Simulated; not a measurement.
```xyz
6
Lattice="3.5405 0.0000 0.0000 0.0000 4.7555 0.0000 0.0000 0.0000 8.3940" Properties=species:S:1:pos:R:3 pbc="T T T"
Br    1.7702    2.3777    2.8039
Br    0.0000    0.0000    5.5901
Cr    0.0000    2.3777    1.0179
Cr    1.7702    0.0000    7.3762
S     0.0000    0.0000    0.5918
S     1.7702    2.3777    7.8023
```

Space group Pmmn; a structure from a database of computed crystals, not necessarily the ambient phase; not relaxed (largest force 0.3 eV/Å); computed pressure about −3 GPa in this cell; spin-polarised.

Method: Kohn-Sham DFT of a periodic cell, PBEsol, built-in PAW.

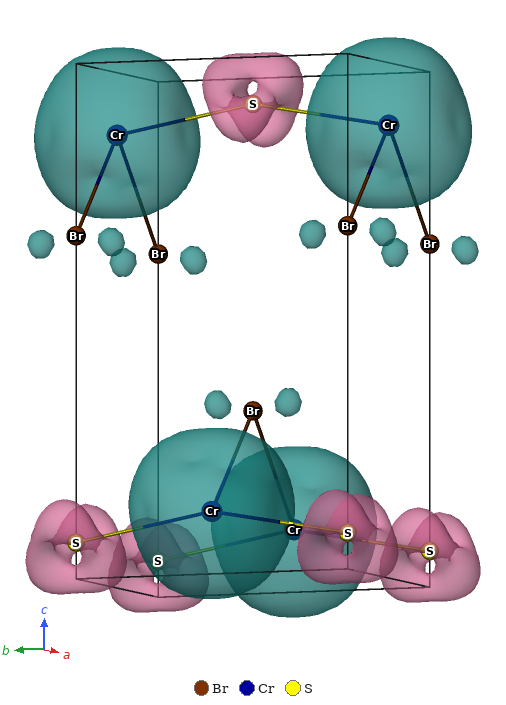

CrSBr. Isosurfaces of the spin density (up minus down) at +0.03 (teal) and −0.03 e/Å³ (pink), seen at an oblique angle. Sticks mark near contacts.

In a PAW calculation such maps are meaningful between the atoms, not at the nuclei.

> Where is the spin, and how is it ordered?

The spin density sits on Cr: +2.7 μB (×2) in one cell of 6 atoms, with smaller moments on other sites: S (up to −0.10 μB): parallel moments (a ferromagnetic arrangement) in this solution. The cell of the calculation (6 atoms) carries 6.0 μB of net spin moment.

Time and hardware: a run of the PBEsol single point behind this (6 atoms in its input) took 43 s (wall time) on one thread of Intel Xeon at 2.3 GHz, with a peak memory of 0.64 GiB. Launch command: `dft run input.yaml --threads 1 --pin off --max-ram 3584MiB --backend cpu --events-out ev --progress --plain --runs-dir out`. The host was shared with other jobs. The program was a development build.
